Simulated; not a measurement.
Geometry relaxation, with input and output: Ir

Ir (P6/mmm, 3 atoms in the cell), computed with DFT PBEsol, scalar-relativistic, plane waves, PAW, no spin polarisation.

The structure was made by swapping elements on the sites of another compound; it need not be a known phase. It belongs to a series of runs on one base structure; here: Ti -> Ir on all its sites, cell and atoms relaxed. Figures and captions count atoms from 1; the log counts them from 0 in places.

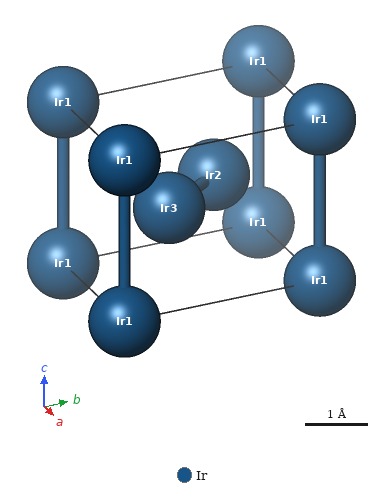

The structure as given in the input (ball-and-stick view of the cell of the calculation, seen slightly off an axis; atoms are numbered from 1 in the order of the input).

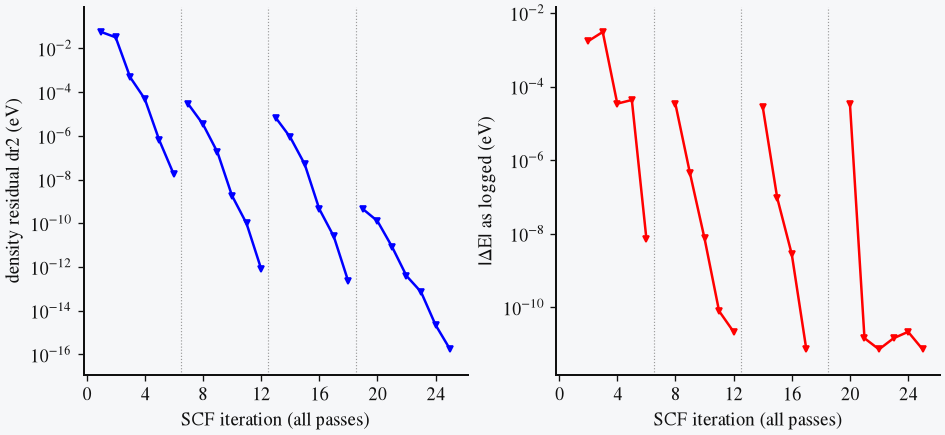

Convergence of the self-consistent field: density residual dr2 and size of the energy change against the SCF iteration. The dotted lines part the SCF passes of the relaxation: geometry steps, rejected trials and re-solves on a re-selected basis. The passes take 6, 6, 6 and 7 iterations.

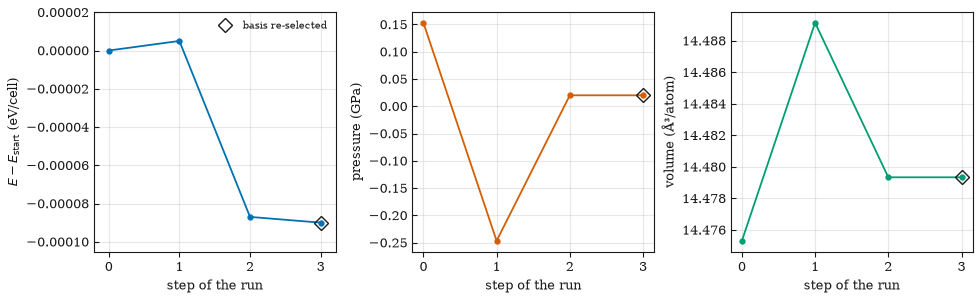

Progress of the relaxation, step by step (the first geometry is step 0 here and step 1 in the log). The atoms keep their places relative to the cell (all moves are under 0.005 Å). The space group stays P6/mmm (No. 191). The energy falls by 0.1 meV per cell of the calculation in 2 geometry steps. All forces vanish by symmetry, so only the cell relaxes. The pressure goes from 0.15 to 0.02 GPa. A last SCF at the same geometry on a re-selected plane-wave basis shifts the energy by next to nothing (0.0 meV per cell of the calculation). (Atoms are counted from 1 in the order of the input.)

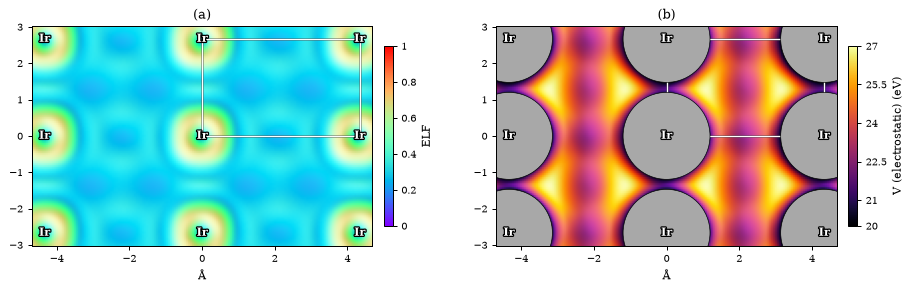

(a) ELF; (b) electrostatic potential energy of an electron on the (100) plane of the conventional cell. Grey discs, where drawn, cover atomic cores. The strong features right at Ir lie inside the PAW spheres (semicore, d or f shells) and say nothing about bonding. Outside the cores the potential energy rises away from the atoms and is highest about 1.6 Å from the nearest atoms; outside the discs it spans about 6 eV, and its zero is arbitrary. In a PAW calculation such maps are meaningful between the atoms, not at the nuclei.

The input that produced these results follows, with the program's output.

**Input file**
```yaml
crystal:
  lattice:
    - [4.3337426501, 0.0, 0.0]
    - [-2.1668713251, 3.7531312285, 0.0]
    - [0.0, 0.0, 2.6698816608]
  atoms:
    - { symbol: Ir, position: [0.0, 0.0, 0.0] }
    - { symbol: Ir, position: [0.3333333333, 0.6666666667, 0.5] }
    - { symbol: Ir, position: [0.6666666667, 0.3333333333, 0.5] }
basis:
  ecutwfc: 420
kpoints:
  mp_grid: { grid: [12, 12, 16] }
hamiltonian:
  xc: pbesol
scf:
  occupations: { method: gaussian, width: 0.1 }
output:
  forces: true
  stress: true
  eigenvalues: true
  write_density: true
  write_potential: true
  elf: true
  volumetric_format: npy
relax:
  adjacent_minimum: "off"
  f_tol: 0.01
  max_steps: 60
  cell: { stress_tol: 0.1 }
```

Launched with:
```bash
dft run input.yaml --threads 1 --pin off --max-ram 2560MiB --backend cpu --events-out ev --progress --plain --runs-dir out
```

**Output**
```
Engine: dft, x86_64-unknown-linux-gnu
Pseudopotentials: kind: paw
Pseudopotential: Ir, paw, valence charge 17, recommended cutoff 420 eV (normal), Ir.paw
Functional definition: PBEsol
  exchange = pbesol_x
  correlation = pbesol_c
Crystal: 3 atoms, lattice volume = 43.426 Å³
Basis set: ecut = 420 eV, 903 PW (Γ), exchange–correlation on 60×60×36 points (8 copies of the dense FFT grid, shifted against one another)
Bands: 31, of which v1, the nominal top of the filled ones, is band 26 counted from 1 (25 counted from 0)
Symmetry: 24 space group operations
Space group: P6/mmm (ITA 191), of the structure as read, at distance tolerance 3.5e-5 Å
k-points: 171 of 2304
Non-local potential: Ir, projectors of the file, l = 0: 3, l = 1: 2, l = 2: 2, l = 3: 1
PAW form: soft (Blöchl's): semilocal exchange-correlation on the pseudo side does not see the compensation charge
PAW frozen core: Ir, regenerated for the run's functional, and the local potential with it (the file was generated under x = pbe(κ = 0.804, μ = 0.2195149727645171), c = pbe(β = 0.06672455060314922))
PAW one-centre angular grid: Ir, 590 points (default); XC on 64 Gauss nodes
Initial density: superposition of atomic densities (neutral atoms: chi_scale 0, normalization atom), corrected by the library's trained network
Initial wavefunctions: pseudopotential atomic-orbital guess
Functional: x = pbesol(κ = 0.804, μ = 0.12345679012345678), c = pbesol(β = 0.046)
SCF iter   1: F=—  HF=-35396.038608 eV  |F-HF|=—  |Δ(HF+E_count)|=         —  Δρ=1.18e-2  dr2=5.71e-2  ethr=1.77e-3  ⟨swp⟩=5.0  Hψ=17990  notcnv=0
preconditioner: auto → none  [metal: Δε(μ)=0.009 eV  Ē_g=7.231 eV  σ=0.100 eV  W_gap=0.05  n_scr=8 (ndim 8)  ℏωp=29.3 eV  f_vac=0.000  D(μ)=4.82/eV (n_scr^D=68)  sad-step TF]
SCF iter   2: F=—  HF=-35396.036892 eV  |F-HF|=—  |Δ(HF+E_count)|=   1.72e-3  Δρ=7.52e-3  dr2=3.25e-2  ethr=1.12e-4  ⟨swp⟩=1.0  Hψ=6669  notcnv=0
SCF iter   3: F=—  HF=-35396.033836 eV  |F-HF|=—  |Δ(HF+E_count)|=   3.06e-3  Δρ=8.95e-4  dr2=4.79e-4  ethr=6.37e-5  ⟨swp⟩=1.1  Hψ=5254  notcnv=0
SCF iter   4: F=—  HF=-35396.033801 eV  |F-HF|=—  |Δ(HF+E_count)|=   3.45e-5  Δρ=3.96e-4  dr2=4.97e-5  ethr=9.39e-7  ⟨swp⟩=2.0  Hψ=7481  notcnv=0
SCF iter   5: F=—  HF=-35396.033758 eV  |F-HF|=—  |Δ(HF+E_count)|=   4.34e-5  Δρ=6.46e-5  dr2=6.35e-7  ethr=9.75e-8  ⟨swp⟩=2.3  Hψ=8309  notcnv=0
SCF iter   6: F=-35396.033758 eV  HF=-35396.033758 eV  |F-HF|=7.68e-9  |Δ(HF+E_count)|=   7.45e-9  Δρ=9.03e-6  dr2=1.72e-8  ethr=1.96e-10  ⟨swp⟩=9.6  Hψ=33468  notcnv=0
SCF 1 converged in 6 iterations: F = -35396.033758 eV  dr2 = 1.72e-8
  greatest PAW one-centre occupation: 1.000 electrons in one spin orbital (limit 2), on the Ir atom at site 2 (counted from 0), in its partial waves of l = 0
relax step   1: F+E_penalty+E_count = -35396.03375795 eV  Δ(F+E_penalty+E_count) = +0.000e0 eV  max|allowed force component| = 4.318e-17 eV/Å  Δτ_max = 0.0000 Å  P = +0.153 GPa  Ω = 43.426 Å³  (6 SCF iters, dr2 threshold 1.00e-7 eV, accepted)
Crystal: 3 atoms, lattice volume = 43.467 Å³
Initial density: handed on by an earlier stage of this run
Initial wavefunctions: those handed on with the density
iter 1 solved again at ethr=5.46e-8 eV; its pass at ethr=3.10e-3 eV (dr2=2.78e-5 eV) is discarded
SCF iter   1: F=—  HF=-35396.033787 eV  |F-HF|=—  |Δ(HF+E_count)|=         —  Δρ=2.70e-4  dr2=2.81e-5  ethr=5.46e-8  ⟨swp⟩=3.0  Hψ=25330  notcnv=0
preconditioner: auto → none  [metal: Δε(μ)=0.002 eV  Ē_g=7.217 eV  σ=0.100 eV  W_gap=0.01  n_scr=8 (ndim 8)  ℏωp=29.3 eV  f_vac=0.000  D(μ)=4.92/eV (n_scr^D=68)]
SCF iter   2: F=—  HF=-35396.033754 eV  |F-HF|=—  |Δ(HF+E_count)|=   3.34e-5  Δρ=9.80e-5  dr2=3.46e-6  ethr=5.46e-8  ⟨swp⟩=1.0  Hψ=5357  notcnv=0
iter 3 did not close the SCF: its close was put off for the readings that it lacked (scf_convergence_deferred on its scf_iter line)
SCF iter   3: F=-35396.033753 eV  HF=-35396.033753 eV  |F-HF|=1.19e-7  |Δ(HF+E_count)|=   4.42e-7  Δρ=2.42e-5  dr2=1.80e-7  ethr=6.78e-9  ⟨swp⟩=1.2  Hψ=5345  notcnv=0
iter 4 did not close the SCF: its close was put off for the readings that it lacked (scf_convergence_deferred on its scf_iter line)
SCF iter   4: F=-35396.033753 eV  HF=-35396.033753 eV  |F-HF|=2.18e-10  |Δ(HF+E_count)|=   7.52e-9  Δρ=4.02e-6  dr2=1.85e-9  ethr=3.52e-10  ⟨swp⟩=2.2  Hψ=6996  notcnv=0
iter 5 did not close the SCF: its close was put off for the readings that it lacked (scf_convergence_deferred on its scf_iter line)
SCF iter   5: F=-35396.033753 eV  HF=-35396.033753 eV  |F-HF|=1.46e-11  |Δ(HF+E_count)|=  8.00e-11  Δρ=8.32e-7  dr2=9.84e-11  ethr=3.63e-12  ⟨swp⟩=2.4  Hψ=9075  notcnv=0
SCF iter   6: F=-35396.033753 eV  HF=-35396.033753 eV  |F-HF|=0.00e0  |Δ(HF+E_count)|=  2.18e-11  Δρ=6.30e-8  dr2=8.45e-13  ethr=1.00e-12  ⟨swp⟩=4.1  Hψ=22408  notcnv=0
SCF 2 converged in 6 iterations: F = -35396.033753 eV  dr2 = 8.45e-13
relax step   2: F+E_penalty+E_count = -35396.03375319 eV  Δ(F+E_penalty+E_count) = +4.759e-6 eV  max|allowed force component| = 1.311e-16 eV/Å  Δτ_max = 0.0000 Å  P = -0.247 GPa  Ω = 43.467 Å³  energy of the carried Pulay correction = -1.904e-5 eV  (6 SCF iters, dr2 threshold 3.00e-7 eV, accepted)
Crystal: 3 atoms, lattice volume = 43.438 Å³
iter 1 solved again at ethr=1.35e-8 eV; its pass at ethr=3.10e-3 eV (dr2=6.90e-6 eV) is discarded
SCF iter   1: F=—  HF=-35396.033873 eV  |F-HF|=—  |Δ(HF+E_count)|=         —  Δρ=1.28e-4  dr2=6.89e-6  ethr=1.35e-8  ⟨swp⟩=3.0  Hψ=25087  notcnv=0
preconditioner: auto → none  [metal: Δε(μ)=0.001 eV  Ē_g=7.221 eV  σ=0.100 eV  W_gap=0.01  n_scr=8 (ndim 8)  ℏωp=29.3 eV  f_vac=0.000  D(μ)=4.92/eV (n_scr^D=68)]
SCF iter   2: F=—  HF=-35396.033845 eV  |F-HF|=—  |Δ(HF+E_count)|=   2.86e-5  Δρ=4.68e-5  dr2=8.83e-7  ethr=1.35e-8  ⟨swp⟩=1.0  Hψ=5340  notcnv=0
iter 3 did not close the SCF: its close was put off for the readings that it lacked (scf_convergence_deferred on its scf_iter line)
SCF iter   3: F=-35396.033845 eV  HF=-35396.033845 eV  |F-HF|=3.58e-8  |Δ(HF+E_count)|=   9.40e-8  Δρ=1.19e-5  dr2=5.08e-8  ethr=1.73e-9  ⟨swp⟩=1.2  Hψ=5332  notcnv=0
iter 4 did not close the SCF: its close was put off for the readings that it lacked (scf_convergence_deferred on its scf_iter line)
SCF iter   4: F=-35396.033845 eV  HF=-35396.033845 eV  |F-HF|=1.31e-10  |Δ(HF+E_count)|=   2.79e-9  Δρ=1.87e-6  dr2=4.58e-10  ethr=9.95e-11  ⟨swp⟩=2.2  Hψ=6883  notcnv=0
iter 5 did not close the SCF: its close was put off for the readings that it lacked (scf_convergence_deferred on its scf_iter line)
SCF iter   5: F=-35396.033845 eV  HF=-35396.033845 eV  |F-HF|=7.28e-12  |Δ(HF+E_count)|=  7.28e-12  Δρ=3.77e-7  dr2=2.52e-11  ethr=1.00e-12  ⟨swp⟩=2.3  Hψ=8861  notcnv=0
SCF iter   6: F=-35396.033845 eV  HF=-35396.033845 eV  |F-HF|=7.28e-12  |Δ(HF+E_count)|=    0.00e0  Δρ=3.41e-8  dr2=2.18e-13  ethr=1.00e-12  ⟨swp⟩=4.0  Hψ=21975  notcnv=0
SCF 3 converged in 6 iterations: F = -35396.033845 eV  dr2 = 2.18e-13
relax step   3: F+E_penalty+E_count = -35396.03384473 eV  Δ(F+E_penalty+E_count) = -9.154e-5 eV  max|allowed force component| = 1.542e-17 eV/Å  Δτ_max = 0.0000 Å  P = +0.020 GPa  Ω = 43.438 Å³  energy of the carried Pulay correction = -6.166e-6 eV  (6 SCF iters, dr2 threshold 3.00e-7 eV, accepted)
Initial wavefunctions: pseudopotential atomic-orbital guess (no wavefunctions were taken with the density)
iter 1 solved again at ethr=2.94e-8 eV; its pass at ethr=3.10e-3 eV (dr2=1.50e-5 eV) is discarded
SCF iter   1: F=—  HF=-35396.033882 eV  |F-HF|=—  |Δ(HF+E_count)|=         —  Δρ=2.58e-6  dr2=4.52e-10  ethr=2.94e-8  ⟨swp⟩=3.1  Hψ=31559  notcnv=0
eigensolver tolerance schedule: the retry pair's looser diagonalisation over-reported the residual by 33152.26 of it (diagonalisation noise at 0.46 of the residual, at the tolerance the schedule requests for it); recorded, not acted on — ethr = c·dr2/N_el stays at c = 1.0e-1
preconditioner: auto → none  [metal: Δε(μ)=0.002 eV  Ē_g=7.221 eV  σ=0.100 eV  W_gap=0.01  n_scr=8 (ndim 8)  ℏωp=29.3 eV  f_vac=0.000  D(μ)=4.92/eV (n_scr^D=68)]
SCF iter   2: F=—  HF=-35396.033848 eV  |F-HF|=—  |Δ(HF+E_count)|=   3.40e-5  Δρ=1.34e-6  dr2=1.28e-10  ethr=1.00e-12  ⟨swp⟩=3.0  Hψ=12995  notcnv=0
iter 3 did not close the SCF: its close was put off for the readings that it lacked (scf_convergence_deferred on its scf_iter line)
SCF iter   3: F=-35396.033848 eV  HF=-35396.033848 eV  |F-HF|=7.28e-12  |Δ(HF+E_count)|=  1.46e-11  Δρ=3.50e-7  dr2=8.65e-12  ethr=1.00e-12  ⟨swp⟩=1.0  Hψ=5301  notcnv=0
iter 4 did not close the SCF: its close was put off for the readings that it lacked (scf_convergence_deferred on its scf_iter line)
SCF iter   4: F=-35396.033848 eV  HF=-35396.033848 eV  |F-HF|=0.00e0  |Δ(HF+E_count)|=  7.28e-12  Δρ=4.77e-8  dr2=3.94e-13  ethr=1.00e-12  ⟨swp⟩=1.0  Hψ=5301  notcnv=0
iter 5 did not close the SCF: its close was put off for the readings that it lacked (scf_convergence_deferred on its scf_iter line)
SCF iter   5: F=-35396.033848 eV  HF=-35396.033848 eV  |F-HF|=1.46e-11  |Δ(HF+E_count)|=  1.46e-11  Δρ=1.98e-8  dr2=7.28e-14  ethr=1.00e-12  ⟨swp⟩=1.0  Hψ=5301  notcnv=0
iter 6 did not close the SCF: its close was put off for the readings that it lacked (scf_convergence_deferred on its scf_iter line)
SCF iter   6: F=-35396.033848 eV  HF=-35396.033848 eV  |F-HF|=0.00e0  |Δ(HF+E_count)|=  2.18e-11  Δρ=3.22e-9  dr2=2.24e-15  ethr=1.00e-12  ⟨swp⟩=1.0  Hψ=5301  notcnv=0
SCF iter   7: F=-35396.033848 eV  HF=-35396.033848 eV  |F-HF|=7.28e-12  |Δ(HF+E_count)|=  7.28e-12  Δρ=7.92e-10  dr2=1.71e-16  ethr=1.00e-12  ⟨swp⟩=2.0  Hψ=13295  notcnv=0
SCF 4 converged in 7 iterations: F = -35396.033848 eV  dr2 = 1.71e-16
relax step   4: F+E_penalty+E_count = -35396.03384807 eV  Δ(F+E_penalty+E_count) = -3.340e-6 eV  max|allowed force component| = 1.696e-17 eV/Å  Δτ_max = 0.0000 Å  P = +0.020 GPa  Ω = 43.438 Å³  stress off target by 2.89e-2 GPa  SCF on the basis re-selected at this cell (its energy is not comparable with the rows above)  (7 SCF iters)
basis re-selected at this cell: Δ(F+E_penalty+E_count) = -3.340e-6 eV, ΔP = +0.000 GPa vs the last step (what re-selecting the basis moved, of the pressure what is left beyond the Pulay correction that the steps carried, after the strain that the cell walked since its last selection, with what the two solves' SCF thresholds leave and, on support functions, any second-order correction that the steps lacked; it is no measure of the basis error at this ecutwfc). This SCF's stress stands 2.89e-2 GPa from its target on what of the cell is left free (relax.cell.stress_tol is 1.00e-1 GPa) and its largest allowed force component is 1.70e-17 eV/Å (relax.f_tol is 1.00e-2 eV/Å): within both
SCF converged after 7 iterations
Free energy (F): -35396.033848 eV
Harris-Foulkes:  -35396.033848 eV  (|F-HF|=7.28e-12)
Internal energy: -35396.009247 eV  (E = F + TS)
E sigma→0 (E₀):  -35396.021548 eV
Entropy (-TS):   -0.024601 eV (-8.200 meV/atom)
Fermi energy:    24.907303 eV
--- Per-component energies (eV) ---
  E_band       = -287.436825
  E_kinetic    = 1869.555090
  E_local      = -3307.169974  (includes V_loc(G=0)·N_el)
  E_nonlocal   = 228.616401
  E_hartree    = 1261.916410
  E_xc         = -798.857487
  E_vxc        = -898.230691  (∫ρ·V_xc dr)
  E_paw        = -27266.555430  (= ΣΔE_a)
  E_vpaw       = -704.040662  (= ΣTr[D̂ρ^β])
  E_aug_tail   = 0.000192  (compensation charges beyond the density's cutoff)
  E_ewald      = -7384.310302
  E_core_change = 0.795854  (= ΣΔE_core)
  E_smearing   = -0.024601  (= −TS)
  E_closure    = 0.000000  (closes the sum)
  Σ components = -35396.033848   (vs F -35396.033848, Δ=0.00e0)
--- Forces (eV/Å), atoms counted from 1 ---
  atom   1  Ir     0.00000000     0.00000000     0.00000000
  atom   2  Ir    -0.00000000    -0.00000000     0.00000000
  atom   3  Ir    -0.00000000     0.00000000     0.00000000
  max |Σ_I F_I| component: 3.70e-17 eV/Å
--- Stress (GPa, compression-positive) ---
        0.015571      -0.000000      -0.000000
       -0.000000       0.015571       0.000000
       -0.000000       0.000000       0.028949
  P = ⅓ Tr σ = 0.0200 GPa (0.200 kbar)
--- Band table (eV; the first three rows and the last of 171) ---
  k-point 0: bands = ["-67.8940", "-67.7914", "-67.7633", "-25.1046", "-25.1046", "-24.7168", "-24.7168", "-24.5012", "-24.3322", "-24.3322", "-24.3155", "-24.2371", "13.9784", "17.6798", "19.9810", "20.3086", "20.3086", "20.3163", "20.3163", "20.7772", "21.8109", "21.8109", "22.8475", "22.8475", "22.8889", "22.8889", "26.1219", "26.1219", "30.9232", "32.2272", "33.4089"]
  k-point 1: bands = ["-67.8927", "-67.7903", "-67.7624", "-25.1025", "-25.1025", "-24.7115", "-24.7115", "-24.5192", "-24.3369", "-24.3340", "-24.3340", "-24.2555", "14.0949", "17.8111", "20.1635", "20.2065", "20.2065", "20.2158", "20.2158", "20.9024", "21.7080", "21.7080", "22.8850", "22.8850", "23.0266", "23.0266", "26.0426", "26.0426", "30.8731", "32.2508", "33.5209"]
  k-point 2: bands = ["-67.8892", "-67.7874", "-67.7599", "-25.0965", "-25.0965", "-24.6962", "-24.6962", "-24.5702", "-24.3975", "-24.3394", "-24.3394", "-24.3080", "14.4336", "18.1846", "19.8874", "19.8874", "19.9644", "19.9644", "20.7028", "21.2802", "21.5772", "21.5772", "22.8531", "22.8531", "23.3890", "23.3890", "25.8529", "25.8529", "30.7244", "32.3186", "33.7091"]
  k-point 170: bands = ["-67.8128", "-67.8128", "-67.7402", "-25.2286", "-24.8415", "-24.8415", "-24.8357", "-24.7476", "-24.7476", "-24.4691", "-24.4691", "-24.3641", "17.2903", "18.7271", "18.7271", "19.0474", "19.7591", "19.7591", "20.7426", "20.7426", "22.0085", "22.0085", "23.1657", "25.3668", "26.0772", "26.0926", "26.5736", "26.5736", "29.8542", "29.8542", "31.4511"]
--- Relaxed structure (3 steps of the walk, 3 accepted, 1 SCFs on fresh bases) ---
  F+E_penalty+E_count = -35396.03384807 eV   max|allowed force component| = 1.696e-17 eV/Å   (the final SCF, on the basis selected at the relaxed cell)
  cell:  # Å, volume = 43.4380 Å³
    - [4.336196143465512, 2.8883853505499523e-11, -1.5417235933807307e-31]
    - [-2.16809807175777, 3.7552560160188033, -1.9920811727946975e-20]
    - [-6.826891260785965e-34, -1.417115647259349e-20, 2.6676042866410126]
  atoms:
    - { symbol: Ir, position: [6.083639566971897e-36, 1.7105094627628686e-35, -3.622271631530685e-71] }
    - { symbol: Ir, position: [0.33333333333333326, 0.6666666666666665, 0.49999999999999994] }
    - { symbol: Ir, position: [0.6666666666666665, 0.33333333333333326, 0.49999999999999994] }
```

**Trajectory as extended XYZ (Å, eV, eV/Å), 4 frames, from step=1 to step=4**
```
3
Lattice="4.3337 0.0000 0.0000 -2.1669 3.7531 0.0000 0.0000 0.0000 2.6699" Properties=species:S:1:pos:R:3:forces:R:3 step=1 energy=-35396.03376 pressure_GPa=0.15
Ir    0.0000    0.0000    0.0000    0.0000   0.0000   0.0000
Ir    0.0000    2.5021    1.3349    0.0000   0.0000   0.0000
Ir    2.1669    1.2510    1.3349    0.0000   0.0000   0.0000
3
Lattice="4.3388 0.0000 0.0000 -2.1694 3.7575 0.0000 0.0000 0.0000 2.6662" Properties=species:S:1:pos:R:3:forces:R:3 step=2 energy=-35396.03375 pressure_GPa=-0.25
Ir    0.0000    0.0000    0.0000    0.0000   0.0000   0.0000
Ir    0.0000    2.5050    1.3331    0.0000   0.0000   0.0000
Ir    2.1694    1.2525    1.3331    0.0000   0.0000   0.0000
3
Lattice="4.3362 0.0000 0.0000 -2.1681 3.7553 0.0000 0.0000 0.0000 2.6676" Properties=species:S:1:pos:R:3:forces:R:3 step=3 energy=-35396.03384 pressure_GPa=0.02
Ir    0.0000    0.0000    0.0000    0.0000   0.0000   0.0000
Ir    0.0000    2.5035    1.3338    0.0000   0.0000   0.0000
Ir    2.1681    1.2518    1.3338    0.0000   0.0000   0.0000
3
Lattice="4.3362 0.0000 0.0000 -2.1681 3.7553 0.0000 0.0000 0.0000 2.6676" Properties=species:S:1:pos:R:3:forces:R:3 step=4 energy=-35396.03385 pressure_GPa=0.02
Ir    0.0000    0.0000    0.0000    0.0000   0.0000   0.0000
Ir    0.0000    2.5035    1.3338    0.0000   0.0000   0.0000
Ir    2.1681    1.2518    1.3338    0.0000   0.0000   0.0000
```

**Key numbers**

```json
{"quantity": "outcome", "value": "converged"}
{"quantity": "space group (tolerance 0.01 Å)", "value": "P6/mmm (191)"}
{"quantity": "electrons treated", "value": "51"}
{"quantity": "free energy", "value": "−35396.0338 eV"}
{"quantity": "Fermi energy", "value": "24.907 eV"}
{"quantity": "gap on the k-point mesh", "value": "none (metallic)"}
{"quantity": "pressure", "value": "0.02 GPa"}
{"quantity": "final volume", "value": "43.44 Å³"}
{"quantity": "largest force (length of the vector) at the end", "value": "under 0.001 eV/Å"}
{"quantity": "final cell", "value": "a = 4.336 Å, b = 4.336 Å, c = 2.668 Å, α = 90.00°, β = 90.00°, γ = 120.00°"}
{"quantity": "hardware", "value": "1 thread of Oxide Virtual Turin-like (Zen 5), 32 GiB of memory available, shared host"}
{"quantity": "wall time", "value": "57 s"}
{"quantity": "peak memory", "value": "0.49 GiB"}
```

Spin–orbit coupling is left out, which matters for Ir.
